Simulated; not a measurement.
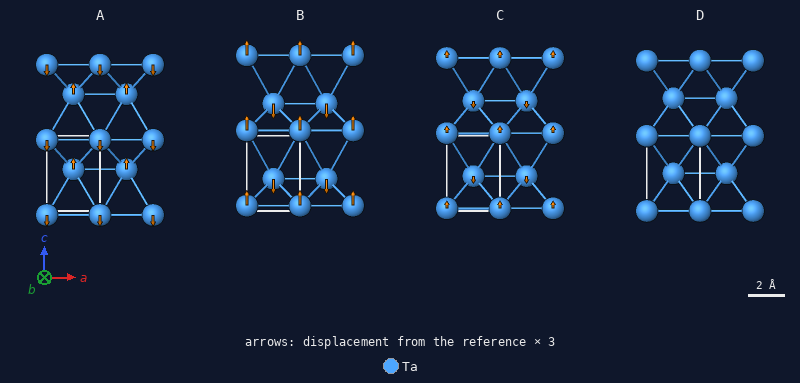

A crystal of Ta (Fm-3m): a normal mode of wave vector (0, 1/2, 1/2) of the primitive cell, folded into a doubled cell, is frozen in with the cell fixed, the amplitude being the largest displacement of an atom. Style: ball-and-stick. Shown: the cell of the calculation, repeated 2 × 3 × 2 with one cell outlined, along the b axis. Orange arrows: displacements from the reference.

Theory: DFT PBEsol, scalar-relativistic, plane waves, PAW. Set-up: plane-wave cutoff 420 eV; k-point mesh 16 × 16 × 12; occupations gaussian; smearing width 0.15 eV; no spin polarisation. Energies (free energies at the smearing named) are counted from the cell as listed in its source, which wasn't relaxed.

Rank the frames from lowest to highest energy.

Answer. Lowest first: D (the amplitude 0.00 Å, 0 meV/cell), C (the amplitude −0.15 Å, 383 meV/cell), A (the amplitude 0.225 Å, 930 meV/cell), B (the amplitude −0.30 Å, 1623 meV/cell). Over the whole scan: the harmonic wavenumber of the mode is 136 cm⁻¹, a stable vibration. The lowest computed point lies at the amplitude 0.00 Å (0 meV/cell). The end points stand at 1623 meV/cell (−0.30 Å) and 1623 meV/cell (0.30 Å). The well is symmetric. At the highest point the shortest interatomic distance is 2.60 Å, against 2.98 Å in the reference. The distortion takes the space group from Fm-3m to P4/nmm.

Wall-clock times, where recorded: PBEsol single point (9 runs, 2 atoms), 5.3 to 9.8 s each; PBEsol phonon run, 38 s. They ran on 2 threads of Intel Xeon Platinum 8259CL (Skylake/Cascade Lake). The times give a sense of scale, and aren't a controlled comparison. The hosts were shared, so the times are rough. The program was a development build.
